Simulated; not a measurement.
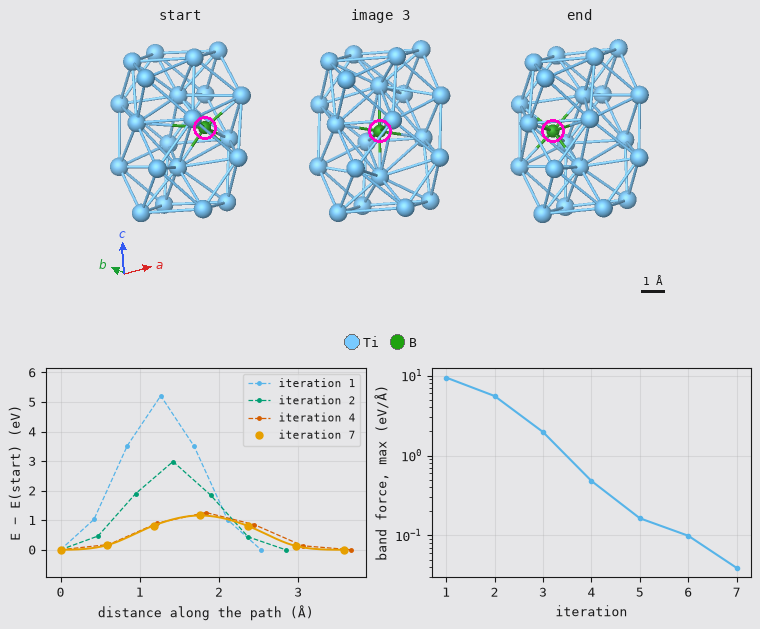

NEB run on a defect cell of composition Ti18B (19 atoms in the cell). Images are numbered from 0 (start) to 6 (end). The plot follows the band through its iterations. The picture is a ball-and-stick view of the atoms within 4.3 Å of the middle of the path, seen slightly off an axis. The moving atom is ringed, with any periodic copies. Bonds to atoms that aren't drawn are left out.

The calculation used an electronic-structure code, DFT PBEsol, scalar-relativistic, plane waves, PAW. Set-up: plane-wave cutoff 420 eV; k-point mesh 4 × 4 × 4; Gaussian smearing 0.1 eV; 5 movable images; climbing image.

Q: How did the profile develop, and is the result final?

A: The run is converged, with reservations. The band converged in 7 iterations. The largest component of the band force went from 9.4 to 0.039 eV/Å. The climbing image converged on the top of the path. Its curvatures weren't checked. The first iteration put the highest image at 5.21 eV. The barrier is about 1.16 eV in both directions, with image 3 at the top; the ends have the same energy.

Limits of the set-up: the periodic images lie only 6.8 Å apart, so the values are limited by the cell's size.

Time and hardware: a run of the PBEsol path search behind this (19 atoms in its input) took 45 min of wall time on 4 threads of Arm Neoverse V1, with a peak memory of 5.1 GiB. Command: `dft run input.yaml --threads 4 --pin off --max-ram 10240MiB --backend cpu --events-out ev --progress --plain --runs-dir out`. The host was shared, and the program was a development build.
